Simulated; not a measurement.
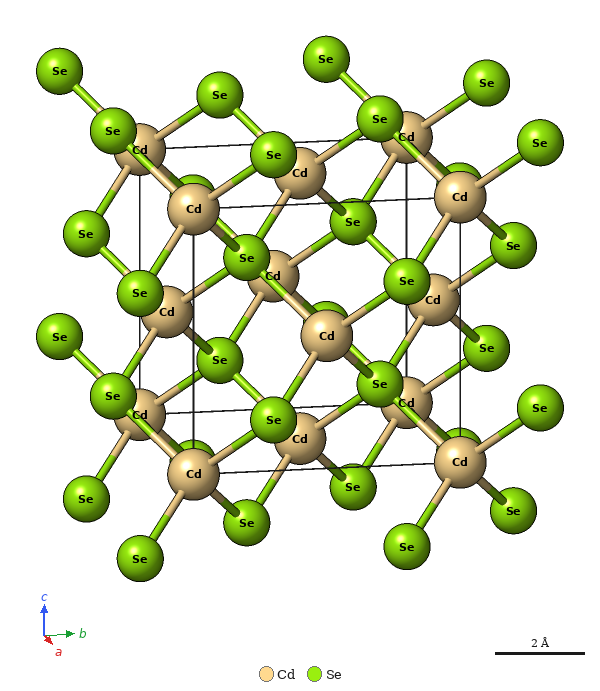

This is a symmetric starting cell of CdSe. A ball-and-stick model of the conventional cell (4 times the calculation's cell), seen slightly off an axis. Lengths and directions refer to the drawn axes.

Level of theory: DFT PBE, scalar-relativistic, plane waves, PAW. Settings: plane-wave cutoff 420 eV; k-point mesh 10 × 10 × 10; occupations gaussian; smearing width 0.05 eV; no spin polarisation.

Change: The cell is strained by −4.1 % along b and −2.6 % across it (volume −9.1 %), the atoms keeping their fractional coordinates. No relaxation follows. The starting cell wasn't computed here and needn't be at equilibrium, so the pressure needn't be due to the change alone.

Input
```yaml
crystal:
  lattice:
    - [0.0, 2.9898914986, 2.9438374306]
    - [2.9898914986, 0.0, 2.9438374306]
    - [2.9898914986, 2.9898914986, 0.0]
  atoms:
    - { symbol: Cd, position: [0.0, 0.0, 0.0] }
    - { symbol: Se, position: [0.75, 0.75, 0.75] }
basis:
  ecutwfc: 420
kpoints:
  mp_grid: { grid: [10, 10, 10] }
hamiltonian:
  xc: pbe
scf:
  occupations: { method: gaussian, width: 0.05 }
output:
  forces: true
  stress: true
  eigenvalues: true
  populations: true
```

Launched with:
```bash
dft run input.yaml --threads 1 --pin off --max-ram 1331MiB --backend cpu --events-out ev --progress --plain --runs-dir out
```

Question: Predict the response.

Answer: Some distances before and after: Cd–Se 2.659 → 2.576 Å. The space group (tolerance 0.01 Å) goes from F-43m (No. 216) to I-4m2 (No. 119). The pressure is 7.3 GPa (not all of it need come from the change, since the unchanged cell can be under pressure at this level too). All forces vanish by symmetry.

Drawn alike, the variant:

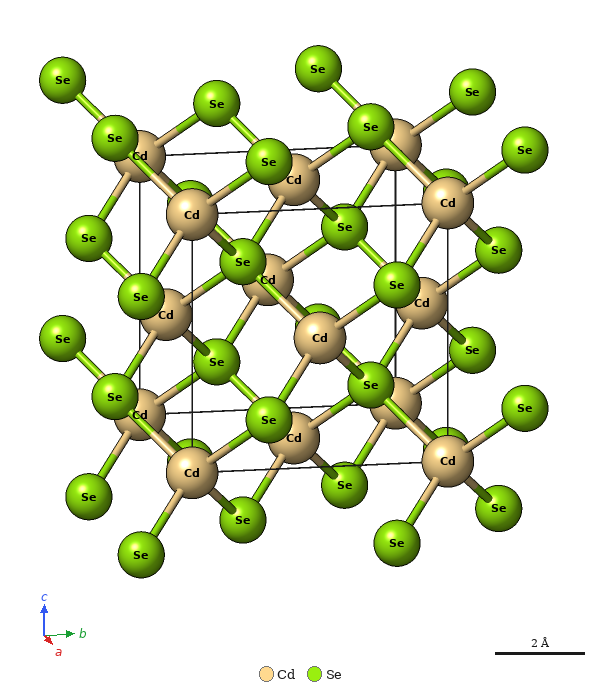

Run time: the PBE single point behind this (2 atoms in its input) took 22 s on one thread (processor not recorded). The program was a development build.
